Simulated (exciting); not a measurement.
**Energy of Sn along an even scaling of the cell**

System: Sn (Immm, 1 atom in the cell).
Method: Kohn-Sham DFT of a periodic cell, PBEsol, all-electron LAPW+lo, shipped species files, no spin polarisation (exciting sodium).

The 7 runs differ only in the geometry, by an even scaling of the cell at fixed fractional positions. The structure derives from a Materials Project entry.

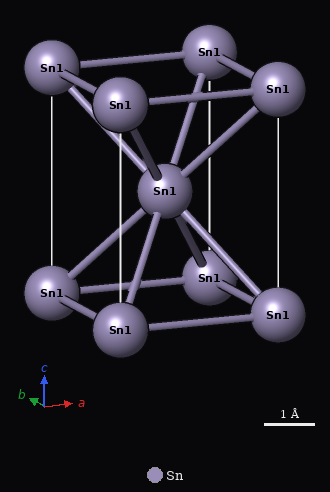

Figure 1. The structure of run 4 (ball-and-stick view of the cell 2 times as large as that of the calculation, set on its symmetry axes, seen slightly off an axis; atoms are numbered from 1 in the order of the input).

## Input of run 4
```
<input>
  <title>Sn</title>
  <structure speciespath="./" tshift="false">
    <crystal scale="1">
      <basevect>-3.262685853485 3.355297551401 4.418825965710</basevect>
      <basevect>3.262685853485 -3.355297551401 4.418825965710</basevect>
      <basevect>3.262685853485 3.355297551401 -4.418825965710</basevect>
    </crystal>
    <species speciesfile="Sn.xml" rmt="2.3">
      <atom coord="0.000000000000 0.000000000000 0.000000000000"/>
    </species>
  </structure>
  <groundstate do="fromscratch" ngridk="11 11 11" rgkmax="9" gmaxvr="14" lmaxapw="10" lmaxmat="10" lmaxvr="8" xctype="GGA_PBE_SOL" stype="Fermi Dirac" swidth="0.00183747" nempty="8" ValenceRelativity="iora*" epsengy="1e-05" epspot="1e-05" maxscl="60" tforce="true" outputlevel="normal"/>
  <properties>
    <chargedensityplot>
      <plot3d>
        <box grid="18 18 18">
          <origin coord="0 0 0"/>
          <point coord="1 0 0"/>
          <point coord="0 1 0"/>
          <point coord="0 0 1"/>
        </box>
      </plot3d>
    </chargedensityplot>
    <elfplot>
      <plot3d>
        <box grid="18 18 18">
          <origin coord="0 0 0"/>
          <point coord="1 0 0"/>
          <point coord="0 1 0"/>
          <point coord="0 0 1"/>
        </box>
      </plot3d>
    </elfplot>
    <exccplot>
      <plot3d>
        <box grid="18 18 18">
          <origin coord="0 0 0"/>
          <point coord="1 0 0"/>
          <point coord="0 1 0"/>
          <point coord="0 0 1"/>
        </box>
      </plot3d>
    </exccplot>
  </properties>
</input>
```

Command:
```bash
OMP_NUM_THREADS=1 exciting_smp
```

Lattice vectors (Å) and fractional positions of run 4:
```
  -1.726539    1.775547    2.338342
   1.726539   -1.775547    2.338342
   1.726539    1.775547   -2.338342
Sn  0.000000  0.000000  0.000000
```

Run 5 has the same physical settings and fractional positions; its lattice vectors (Å) are:
```
  -1.737973    1.787306    2.353828
   1.737973   -1.787306    2.353828
   1.737973    1.787306   -2.353828
```

## Results, with one run withheld

```tsv
run	volume per atom (Å³)	free energy per atom, from the lowest run given (meV)
1	26.953	0.00
2	27.526	4.71
3	28.100	12.94
4	28.673	24.74
5	29.247	?
6	29.820	55.88
7	30.394	74.66
```

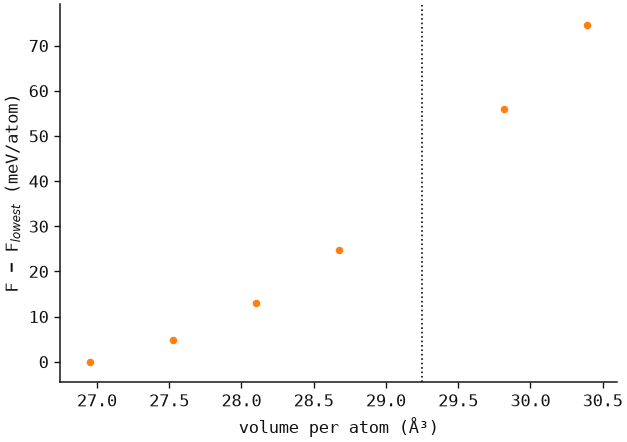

Figure 2. Free energy per atom of the runs given; the dotted line marks run 5.

Estimate the energy of run 5 from the others.

A cubic polynomial in V^(−2/3) (the Birch–Murnaghan form), fitted to the 6 runs given, misses them by at most 0.11 meV per atom. With x = V^(−2/3) − 0.10709 Å⁻², it reads F = 21.613 − 8663.9 x + 7.9861e+05 x² + 8.5166e+06 x³ (meV per atom). At run 5 it gives 39.12 meV per atom, and the run itself gives 39.09. The fit has no minimum inside this range.

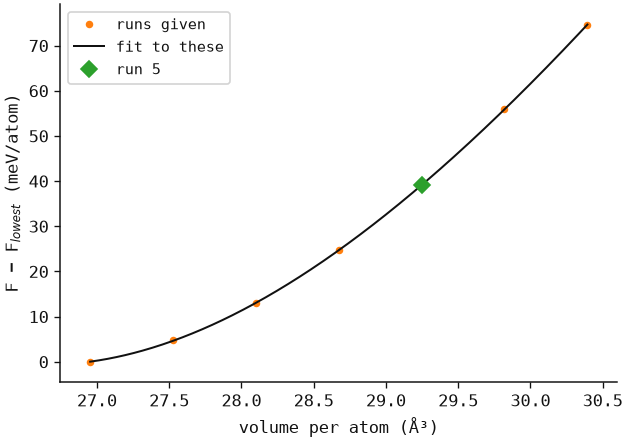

Figure 3. The fit and the withheld run.

## Some lines of the output (run 5)
```
[...]
 Total energy                               :     -6176.34728349
 Fermi energy                               :         0.22869485
 DOS at Fermi energy (states/Ha/cell)       :        10.97310156
 Absolute change in total energy   (target) :  0.328038E-03  ( 0.100000E-04)
 Total energy                               :     -6176.34728224
 Fermi energy                               :         0.22869483
 DOS at Fermi energy (states/Ha/cell)       :        10.97309471
 Absolute change in total energy   (target) :  0.124563E-05  ( 0.100000E-04)
 Total energy                               :     -6176.34728608
 Fermi energy                               :         0.22869482
 DOS at Fermi energy (states/Ha/cell)       :        10.97309092
 Absolute change in total energy   (target) :  0.383805E-05  ( 0.100000E-04)
 Total energy                               :     -6176.34728576
 DOS at Fermi energy (states/Ha/cell)       :        10.97309106
```

Wall time of the runs: PBEsol equation of state (6 runs), 96 s to 2.1 min each; PBEsol single point, 2.4 min. They ran on one thread of Arm Neoverse V2. Each time covers all that its run computed. The hosts were shared with other jobs.
